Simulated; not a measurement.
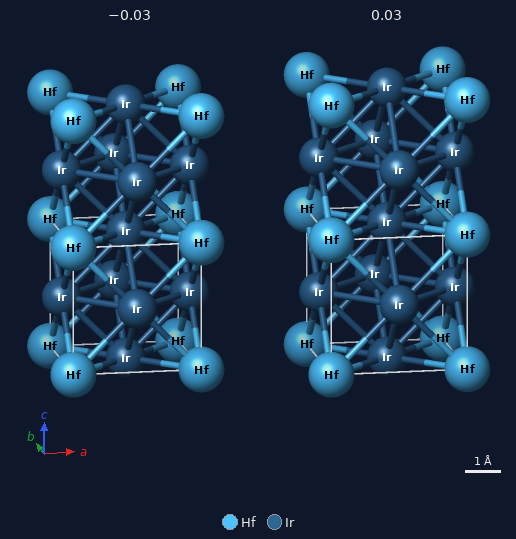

Crystalline HfIr3 (set up in Pm-3m), under equal strain along all axes (cell held, atoms fixed by symmetry), with energies (extrapolated to zero smearing) counted from the relaxed crystal, which is the row at zero. The picture shows the first and the last member. Style: ball-and-stick. Shown: the cell of the calculation, repeated 1 × 1 × 2 with one cell outlined, slightly off an axis.

Computed with an electronic-structure code: DFT r2SCAN, scalar-relativistic, plane waves, PAW. Settings: plane-wave cutoff 500 eV; k-point mesh 14 × 14 × 14; occupations gaussian; smearing width 0.1 eV; no spin polarisation.

| strain | energy (meV/atom) | a (Å) |
| --- | --- | --- |
| −0.03 | 129.41 | 3.824 |
| −0.02 | 55.28 | 3.863 |
| −0.01 | ? | ? |
| 0.0 | 0.00 | 3.942 |
| 0.01 | 12.53 | 3.982 |
| 0.02 | 48.09 | 4.021 |
| 0.03 | 104.18 | 4.060 |

Question: Fill in the missing row.

Answer: A parabola through three neighbouring rows (−0.03, −0.02, 0.0) gives, with Lagrange weights, (−0.3333)(129.41) + (1.0000)(55.28) + (0.3333)(0.00) = 12.15 meV/atom. The calculation gives 13.25 meV/atom (a = 3.903 Å). The estimate is 1.10 meV/atom too low. From the first member to the last: Hf–Ir 2.704 → 2.871 Å, Ir–Ir 2.704 → 2.871 Å.

The whole series:

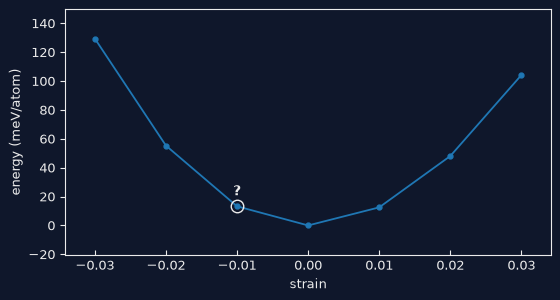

Whether another phase lies lower wasn't checked.

Timing: 7 of the runs behind this (r2SCAN single point; inputs of 4 atoms) took 44 to 48 s of wall time each (median 46 s), on one thread of Arm Neoverse V1. Launch command: `dft run input.yaml --threads 1 --pin off --max-ram 2560MiB --backend cpu --events-out ev --progress --plain --runs-dir out`. The hosts were shared, and the program was a development build.
